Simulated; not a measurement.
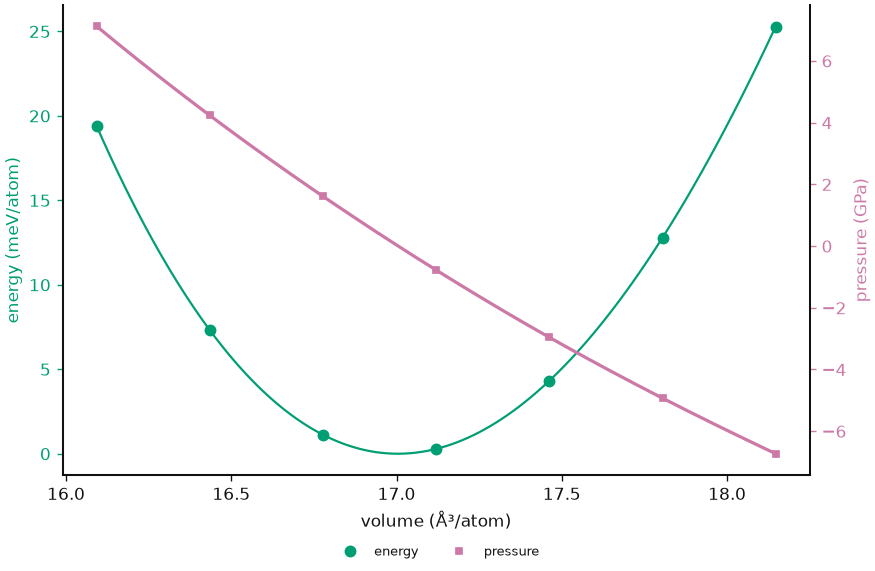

The figure shows the energy and pressure against volume for Ti₃Al, space group P-6m2 (No. 187).

Cell as given: a = 2.928 Å, b = 2.928 Å, c = 9.226 Å, α = 90.00°, β = 90.00°, γ = 120.00°; 4 atoms.

How it was computed, with an electronic-structure code: plane-wave DFT, no spin polarisation; energies at scaled volumes of the given cell, shape and fractions fixed, counted from the fit's minimum, third-order Birch-Murnaghan fit. Level: r2SCAN.

k mesh 10×10×3; occupations Fermi–Dirac; smearing width 0.05 eV; potentials built-in PAW; wave cutoff 500 eV; density cutoff 2000 eV.

### Give the fitted equation-of-state parameters.

A third-order Birch–Murnaghan fit gives V0 = 17.00 Å³/atom, B0 = 117 GPa and B′ = 3.7.

### Read off the course of the pressure.

It falls from 7.12 GPa at volume 16.09 Å³/atom to −6.73 GPa at 18.15 Å³/atom, and changes sign near 17.01 Å³/atom.

Note: the atomic fractions, and in a volume scan the shape, are frozen while scaling, which makes layered, chain and framework solids too stiff.

Timing: the r2SCAN equation of state behind this (4 atoms in its input) needed 76 s on 2 threads of Intel Xeon at 2.5 GHz (Skylake/Cascade Lake). The host was shared, and the program was a development build.
